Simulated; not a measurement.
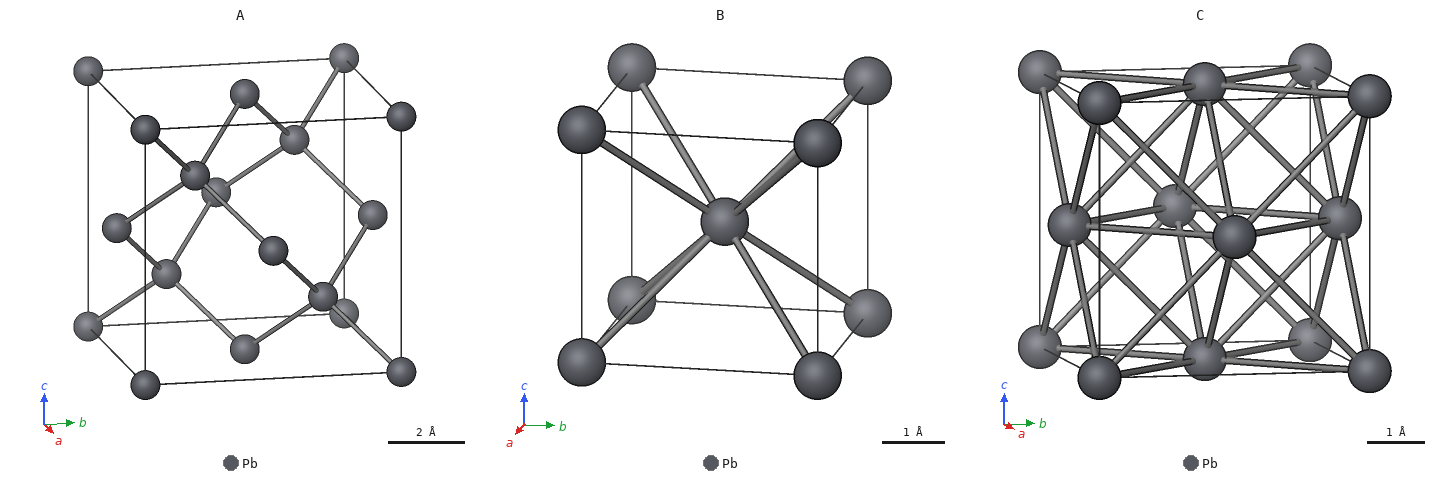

Three structures of Pb, each relaxed (cell and atoms) at zero pressure; conventional cells in solid outline, small ones repeated, each panel with its own scale. Alike in all runs: unnamed code; functional PBEsol; potentials all-electron LAPW, scalar-relativistic; basis error allowed 0.001 eV/atom; occupations fermi-dirac, width 0.05 eV; no spin polarisation; no spin-orbit coupling.

**Give the type and space group of each panel.**

A: diamond, Fd-3m; B: body-centred cubic (W type), Im-3m; C: face-centred cubic (Cu type), Fm-3m.

**Which of these is lowest in energy, and how far above it do the others lie?**

C, then B (+70 meV/atom) and A (+344 meV/atom), static energies at zero smearing.

**Collect the results in a table.**

| panel | space group | E − E(lowest) (meV/atom) | volume (Å³/atom) |
| --- | --- | --- | --- |
| C | Fm-3m | 0 | 29.9 |
| B | Im-3m | 70 | 29.7 |
| A | Fd-3m | 344 | 41.3 |

The starts are database entries or structure types tried for this composition, and the most stable form need not be among them.

Caveat: spin-orbit coupling is left out, which matters for Pb, in volumes and forces too.

Cost: 3 timed runs behind this (PBEsol cell relaxation) took 8.8 to 44 s of wall time each, on one thread of Arm Neoverse V1 or Intel Xeon at 2.5 GHz (Skylake/Cascade Lake). Launch command: `dft run input.yaml --threads 1 --pin off --max-ram 3072MiB --backend cpu --events-out ev --progress --plain --runs-dir out`. The hosts were shared, and the program was a development build.
